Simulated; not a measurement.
# Geometry relaxation, with input and output: C (part 2 of 2)

Continued. System: C (R-3m, 10 atoms in the cell). Method: DFT, PBE, dispersion d3bj, plane waves, PAW, Ueff = 20 eV on C p, no spin polarisation; cutoff 420 eV, 12×12×12 k-mesh, Gaussian smearing of 0.02 eV. The structure derives from an entry of the Crystallography Open Database. Some settings of this run were made unusual or wrong on purpose.

Geometry of the input (Å; fractional positions):
```
1.2597  0.7273  10.3668
-1.2597  0.7273  10.3668
0.0000  -1.4546  10.3668
C  0.0248  0.0248  0.0248
C  0.9752  0.9752  0.9752
C  0.1087  0.1087  0.1087
C  0.8913  0.8913  0.8913
C  0.1584  0.1584  0.1584
C  0.8416  0.8416  0.8416
C  0.3749  0.3749  0.3749
C  0.6251  0.6251  0.6251
C  0.4253  0.4253  0.4253
C  0.5747  0.5747  0.5747
```

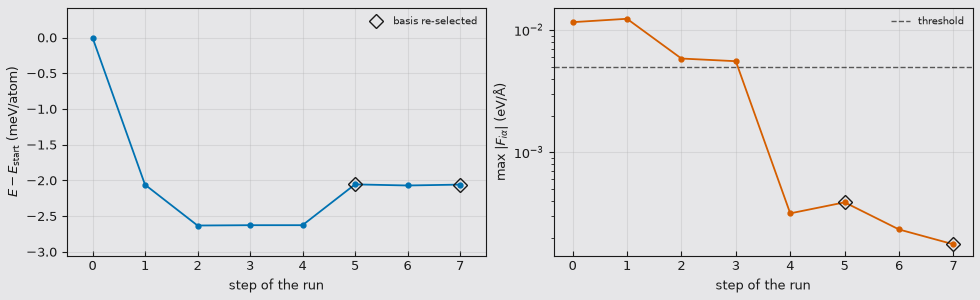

Figure 1. Progress of the relaxation, step by step (the first geometry is step 0 here and step 1 in the log).

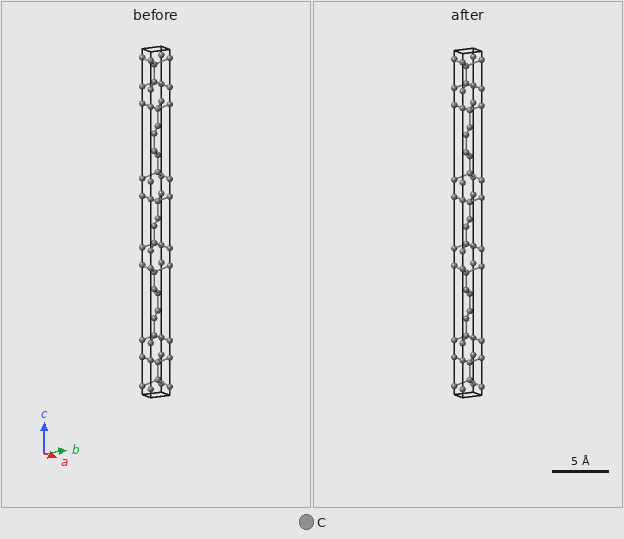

Figure 2. Before (left) and after (right) the relaxation, at one scale (ball-and-stick view of the cell 3 times as large as that of the calculation, set on its symmetry axes, seen slightly off an axis). The energy falls by 2.1 meV per atom in 5 geometry steps. Largest force component: 0.012 eV/Å at the start, 0.00018 eV/Å at the end. The pressure goes from −6.95 to 0.00 GPa. 1 further SCF at an unchanged geometry re-selected the plane-wave basis for the new cell. The atoms keep their places relative to the cell (all moves are under 0.005 Å). The volume changes by −1.7 %, with a = b 2.519 → 2.505 Å (−0.6 %), c 31.100 → 30.936 Å (−0.5 %). Among the contacts that change: C5–C6 1.544 → 1.535 Å, C7–C9 1.569 → 1.561 Å, C3–C5 1.545 → 1.537 Å, C1–C2 1.544 → 1.536 Å. The space group stays R-3m (No. 166). The energy change given includes the shifts at the re-selections in mid-walk, which come without any move. A last SCF at the same geometry on a re-selected plane-wave basis shifts the energy by +0.0 meV per atom. (Atoms are counted from 1 in the order of the input.)

```
basis re-selected at this cell: Δ(F+E_penalty+E_count) = +1.220e-4 eV, ΔP = -0.002 GPa vs the last step (what re-selecting the basis moved, of the pressure what is left beyond the Pulay correction that the steps carried, after the strain that the cell walked since its last selection, with what the two solves' SCF thresholds leave and, on support functions, any second-order correction that the steps lacked; it is no measure of the basis error at this ecutwfc). This SCF's stress stands 5.07e-3 GPa from its target on what of the cell is left free (relax.cell.stress_tol is 5.00e-2 GPa) and its largest allowed force component is 1.77e-4 eV/Å (relax.f_tol is 5.00e-3 eV/Å): within both
SCF converged after 5 iterations
Free energy (F): -2359.957741 eV
Harris-Foulkes:  -2359.957741 eV  (|F-HF|=1.82e-12)
Internal energy: -2359.957741 eV  (E = F + TS)
E sigma→0 (E₀):  -2359.957741 eV
Fermi energy:    15.774988 eV
--- Per-component energies (eV) ---
  E_band       = 174.021367
  E_kinetic    = 926.975456
  E_local      = -609.287768  (includes V_loc(G=0)·N_el)
  E_nonlocal   = 266.822122
  E_hartree    = 133.791935
  E_xc         = -487.986079
  E_vxc        = -605.901833  (∫ρ·V_xc dr)
  E_hubbard    = 149.958499  (on-site DFT+U / exact-exchange correction)
  E_vhub       = -4.958834  (the Hubbard potential's part of the band-sum identity)
  E_paw        = -992.682563  (= ΣΔE_a)
  E_vpaw       = -67.211694  (= ΣTr[D̂ρ^β])
  E_aug_tail   = 0.000082  (compensation charges beyond the density's cutoff)
  E_ewald      = -1745.613050
  E_disp       = -1.936375  (pairwise vdW)
  E_smearing   = -0.000000  (= −TS)
  E_closure    = 0.000000  (closes the sum)
  Σ components = -2359.957741   (vs F -2359.957741, Δ=0.00e0)
--- Forces (eV/Å), atoms counted from 1 ---
  atom   1  C     -0.00000000    -0.00000000     0.00009993
  atom   2  C      0.00000000     0.00000000    -0.00009993
  atom   3  C     -0.00000000    -0.00000000    -0.00011786
  atom   4  C      0.00000000     0.00000000     0.00011786
  atom   5  C      0.00000000     0.00000000     0.00014685
  atom   6  C     -0.00000000    -0.00000000    -0.00014685
  atom   7  C      0.00000000     0.00000000    -0.00011950
  atom   8  C     -0.00000000    -0.00000000     0.00011950
  atom   9  C      0.00000000     0.00000000     0.00017733
  atom  10  C     -0.00000000    -0.00000000    -0.00017733
  max |Σ_I F_I| component: 2.31e-17 eV/Å
--- Stress (GPa, compression-positive) ---
       -0.005073       0.000000       0.000000
        0.000000      -0.005073       0.000000
        0.000000       0.000000      -0.002475
  P = ⅓ Tr σ = -0.0042 GPa (-0.042 kbar)
--- Band table (eV; the first three rows and the last of 189) ---
  k-point 0: bands = ["-8.1226", "-7.0889", "-7.0259", "-3.9263", "-3.8990", "1.8565", "1.8942", "8.4019", "8.4630", "10.6927", "10.6927", "10.7119", "10.7119", "12.0549", "12.0549", "12.1451", "12.1451", "13.3285", "13.4532", "13.4532", "18.8497", "18.8497", "19.0380", "20.2954", "20.2954", "20.7397", "20.7397", "21.0182", "21.3810", "22.1007"]
  k-point 1: bands = ["-7.9630", "-6.9580", "-6.8227", "-3.8614", "-3.6429", "1.8608", "2.1788", "8.2871", "8.6595", "9.7784", "9.9534", "10.2911", "10.3742", "11.1334", "11.5370", "11.7102", "11.8927", "12.7126", "13.0639", "13.1797", "18.9993", "19.2514", "19.3404", "20.1172", "20.7400", "20.7658", "21.1691", "21.4241", "21.8047", "22.0492"]
  k-point 2: bands = ["-7.4683", "-6.5112", "-6.2638", "-3.4863", "-3.0589", "2.1333", "2.7425", "7.6850", "8.0219", "8.1898", "8.8502", "9.2486", "9.4443", "9.5596", "10.0013", "10.9512", "11.0033", "11.2030", "12.3993", "12.5033", "18.8777", "19.3978", "19.9865", "20.1826", "20.7252", "21.4758", "21.9150", "22.2719", "22.2999", "22.6406"]
  k-point 188: bands = ["-7.8741", "-7.8477", "-5.7545", "-5.6793", "-2.3981", "-0.0985", "4.9728", "5.0639", "10.5096", "10.5096", "11.2270", "11.2270", "11.2932", "11.2932", "11.6493", "11.6529", "12.9824", "12.9824", "13.0257", "13.0257", "19.3413", "19.3413", "19.4458", "19.4458", "19.9488", "20.0214", "21.2879", "21.2879", "21.7150", "21.8806"]
Occupation matrices written to [file]
--- Relaxed structure (6 steps of the walk, 6 accepted, 2 SCFs on fresh bases) ---
  F+E_penalty+E_count = -2359.95774054 eV   max|allowed force component| = 1.773e-4 eV/Å   (the final SCF, on the basis selected at the relaxed cell)
  cell:  # Å, volume = 56.0485 Å³
    - [1.2526026063008837, 0.7231904519354423, 10.312095816463446]
    - [-1.2526026063008837, 0.7231904519354423, 10.312095816463446]
    - [-2.4266274573497627e-35, -1.4463809038708846, 10.312095816463446]
  atoms:
    - { symbol: C, position: [0.024829157984589224, 0.024829157984589224, 0.024829157984589224] }
    - { symbol: C, position: [0.9751708420154108, 0.9751708420154108, 0.9751708420154108] }
    - { symbol: C, position: [0.10868978610961486, 0.10868978610961486, 0.10868978610961486] }
    - { symbol: C, position: [0.8913102138903856, 0.8913102138903856, 0.8913102138903856] }
    - { symbol: C, position: [0.15837119617900894, 0.15837119617900894, 0.15837119617900894] }
    - { symbol: C, position: [0.8416288038209911, 0.8416288038209911, 0.8416288038209911] }
    - { symbol: C, position: [0.37486695503991047, 0.37486695503991047, 0.37486695503991047] }
    - { symbol: C, position: [0.6251330449600897, 0.6251330449600897, 0.6251330449600897] }
    - { symbol: C, position: [0.42532238204649164, 0.42532238204649164, 0.42532238204649164] }
    - { symbol: C, position: [0.5746776179535086, 0.5746776179535086, 0.5746776179535086] }
```

### Trajectory as extended XYZ (Å, eV, eV/Å), 8 frames, from step=1 to step=8
```
10
Lattice="1.2597 0.7273 10.3668 -1.2597 0.7273 10.3668 0.0000 -1.4546 10.3668" Properties=species:S:1:pos:R:3:forces:R:3 step=1 energy=-2359.93716 pressure_GPa=-6.95
C     0.0000    0.0000    0.7721    0.0000   0.0000   0.0079
C     0.0000    0.0000   30.3284    0.0000   0.0000  -0.0079
C     0.0000    0.0000    3.3801    0.0000   0.0000   0.0006
C     0.0000    0.0000   27.7204    0.0000   0.0000  -0.0006
C     0.0000    0.0000    4.9253    0.0000   0.0000   0.0116
C     0.0000    0.0000   26.1752    0.0000   0.0000  -0.0116
C     0.0000    0.0000   11.6583    0.0000   0.0000  -0.0069
C     0.0000    0.0000   19.4422    0.0000   0.0000   0.0069
C     0.0000    0.0000   13.2276    0.0000   0.0000   0.0081
C     0.0000    0.0000   17.8728    0.0000   0.0000  -0.0081
10
Lattice="1.2555 0.7249 10.3358 -1.2555 0.7249 10.3358 0.0000 -1.4497 10.3358" Properties=species:S:1:pos:R:3:forces:R:3 step=2 energy=-2359.95775 pressure_GPa=-2.83
C     0.0000    0.0000    0.7697    0.0000   0.0000   0.0119
C     0.0000    0.0000   30.2377    0.0000   0.0000  -0.0119
C     0.0000    0.0000    3.3702    0.0000   0.0000  -0.0078
C     0.0000    0.0000   27.6373    0.0000   0.0000   0.0078
C     0.0000    0.0000    4.9106    0.0000   0.0000   0.0093
C     0.0000    0.0000   26.0969    0.0000   0.0000  -0.0093
C     0.0000    0.0000   11.6238    0.0000   0.0000  -0.0124
C     0.0000    0.0000   19.3837    0.0000   0.0000   0.0124
C     0.0000    0.0000   13.1881    0.0000   0.0000   0.0111
C     0.0000    0.0000   17.8194    0.0000   0.0000  -0.0111
10
Lattice="1.2528 0.7233 10.3107 -1.2528 0.7233 10.3107 0.0000 -1.4466 10.3107" Properties=species:S:1:pos:R:3:forces:R:3 step=3 energy=-2359.96347 pressure_GPa=0.07
C     0.0000    0.0000    0.7681    0.0000   0.0000  -0.0052
C     0.0000    0.0000   30.1640    0.0000   0.0000   0.0052
C     0.0000    0.0000    3.3619    0.0000   0.0000   0.0058
C     0.0000    0.0000   27.5702    0.0000   0.0000  -0.0058
C     0.0000    0.0000    4.8988    0.0000   0.0000  -0.0036
C     0.0000    0.0000   26.0333    0.0000   0.0000   0.0036
C     0.0000    0.0000   11.5953    0.0000   0.0000   0.0031
C     0.0000    0.0000   19.3368    0.0000   0.0000  -0.0031
C     0.0000    0.0000   13.1561    0.0000   0.0000  -0.0032
C     0.0000    0.0000   17.7760    0.0000   0.0000   0.0032
10
Lattice="1.2527 0.7232 10.3143 -1.2527 0.7232 10.3143 0.0000 -1.4465 10.3143" Properties=species:S:1:pos:R:3:forces:R:3 step=4 energy=-2359.96342 pressure_GPa=0.01
C     0.0000    0.0000    0.7682    0.0000   0.0000   0.0053
C     0.0000    0.0000   30.1748    0.0000   0.0000  -0.0053
C     0.0000    0.0000    3.3633    0.0000   0.0000  -0.0056
C     0.0000    0.0000   27.5797    0.0000   0.0000   0.0056
C     0.0000    0.0000    4.9004    0.0000   0.0000   0.0037
C     0.0000    0.0000   26.0425    0.0000   0.0000  -0.0037
C     0.0000    0.0000   11.5995    0.0000   0.0000  -0.0032
C     0.0000    0.0000   19.3434    0.0000   0.0000   0.0032
C     0.0000    0.0000   13.1607    0.0000   0.0000   0.0045
C     0.0000    0.0000   17.7823    0.0000   0.0000  -0.0045
10
Lattice="1.2528 0.7233 10.3132 -1.2528 0.7233 10.3132 0.0000 -1.4466 10.3132" Properties=species:S:1:pos:R:3:forces:R:3 step=5 energy=-2359.96342 pressure_GPa=0.00
C     0.0000    0.0000    0.7682    0.0000   0.0000   0.0000
C     0.0000    0.0000   30.1714    0.0000   0.0000   0.0000
C     0.0000    0.0000    3.3628    0.0000   0.0000  -0.0003
C     0.0000    0.0000   27.5768    0.0000   0.0000   0.0003
C     0.0000    0.0000    4.8999    0.0000   0.0000  -0.0001
C     0.0000    0.0000   26.0397    0.0000   0.0000   0.0001
C     0.0000    0.0000   11.5982    0.0000   0.0000  -0.0002
C     0.0000    0.0000   19.3414    0.0000   0.0000   0.0002
C     0.0000    0.0000   13.1593    0.0000   0.0000   0.0000
C     0.0000    0.0000   17.7803    0.0000   0.0000   0.0000
10
Lattice="1.2528 0.7233 10.3132 -1.2528 0.7233 10.3132 0.0000 -1.4466 10.3132" Properties=species:S:1:pos:R:3:forces:R:3 step=6 energy=-2359.95771 pressure_GPa=-0.17
C     0.0000    0.0000    0.7682    0.0000   0.0000  -0.0002
C     0.0000    0.0000   30.1714    0.0000   0.0000   0.0002
C     0.0000    0.0000    3.3628    0.0000   0.0000  -0.0002
C     0.0000    0.0000   27.5768    0.0000   0.0000   0.0002
C     0.0000    0.0000    4.8999    0.0000   0.0000   0.0001
C     0.0000    0.0000   26.0397    0.0000   0.0000  -0.0001
C     0.0000    0.0000   11.5982    0.0000   0.0000  -0.0004
C     0.0000    0.0000   19.3414    0.0000   0.0000   0.0004
C     0.0000    0.0000   13.1593    0.0000   0.0000   0.0002
C     0.0000    0.0000   17.7803    0.0000   0.0000  -0.0002
10
Lattice="1.2526 0.7232 10.3121 -1.2526 0.7232 10.3121 0.0000 -1.4464 10.3121" Properties=species:S:1:pos:R:3:forces:R:3 step=7 energy=-2359.95786 pressure_GPa=-0.00
C     0.0000    0.0000    0.7681    0.0000   0.0000   0.0001
C     0.0000    0.0000   30.1682    0.0000   0.0000  -0.0001
C     0.0000    0.0000    3.3625    0.0000   0.0000  -0.0001
C     0.0000    0.0000   27.5738    0.0000   0.0000   0.0001
C     0.0000    0.0000    4.8994    0.0000   0.0000   0.0001
C     0.0000    0.0000   26.0369    0.0000   0.0000  -0.0001
C     0.0000    0.0000   11.5970    0.0000   0.0000  -0.0001
C     0.0000    0.0000   19.3393    0.0000   0.0000   0.0001
C     0.0000    0.0000   13.1579    0.0000   0.0000   0.0002
C     0.0000    0.0000   17.7784    0.0000   0.0000  -0.0002
10
Lattice="1.2526 0.7232 10.3121 -1.2526 0.7232 10.3121 0.0000 -1.4464 10.3121" Properties=species:S:1:pos:R:3:forces:R:3 step=8 energy=-2359.95774 pressure_GPa=-0.00
C     0.0000    0.0000    0.7681    0.0000   0.0000   0.0001
C     0.0000    0.0000   30.1682    0.0000   0.0000  -0.0001
C     0.0000    0.0000    3.3625    0.0000   0.0000  -0.0001
C     0.0000    0.0000   27.5738    0.0000   0.0000   0.0001
C     0.0000    0.0000    4.8994    0.0000   0.0000   0.0001
C     0.0000    0.0000   26.0369    0.0000   0.0000  -0.0001
C     0.0000    0.0000   11.5970    0.0000   0.0000  -0.0001
C     0.0000    0.0000   19.3393    0.0000   0.0000   0.0001
C     0.0000    0.0000   13.1579    0.0000   0.0000   0.0002
C     0.0000    0.0000   17.7784    0.0000   0.0000  -0.0002
```

### Outcome

```csv
quantity,value
outcome,converged
space group (tolerance 0.01 Å),R-3m (166)
electrons treated,40
free energy,−2359.9577 eV
Fermi energy,15.775 eV
gap on the k-point mesh,4.64 eV
pressure,0.00 GPa
final volume,56.05 Å³
largest force (length of the vector) at the end,under 0.001 eV/Å
final cell,"a = 10.413 Å, b = 10.413 Å, c = 10.413 Å, α = 13.82°, β = 13.82°, γ = 13.82°"
hardware,"2 threads of AMD EPYC (Zen 3), 64 GiB of memory available, shared host"
wall time,4.1 min (CPU time 8 min)
peak memory,0.81 GiB
```

### What went wrong

A setting was made wrong on purpose: an enormous or negative U (`hamiltonian.hubbard`). Such a U lies far outside the physical range. The run converged all the same; its numbers are those of the faulty input and shouldn't be used.
